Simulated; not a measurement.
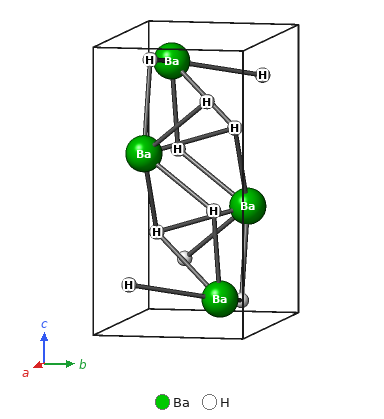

The crystal in a ball-and-stick representation, seen slightly off an axis. The frame is the conventional unit cell; atoms at its boundary are shown with their periodic copies. Cell: a = 6.792 Å, b = 4.168 Å, c = 7.858 Å, α = 90.00°, β = 90.00°, γ = 90.00°.

Chemical formula BaH2. Its lattice is primitive orthorhombic, its space group Pnma (No. 62). Cell content 4 Ba, 8 H; Z = 4. The Ba atoms are each bonded to nine H at about 2.6 to 3.0 Å. H takes two kinds of site: 4c with five Ba at about 2.8 to 3.0 Å; 4c with four Ba in a distorted tetrahedral arrangement at about 2.6 Å. The bonds build a three-dimensional framework.

Provenance: a structure as deposited in the Crystallography Open Database. The atoms were relaxed in a fixed cell with DFT, PBE, plane-wave PAW, scalar-relativistic.

Run time: the run behind this (12 atoms in its input) took 65 s of wall time on one thread of Arm Neoverse V2, with a peak memory of 0.55 GiB. The host was shared, so the time is rough. The program was a development build.
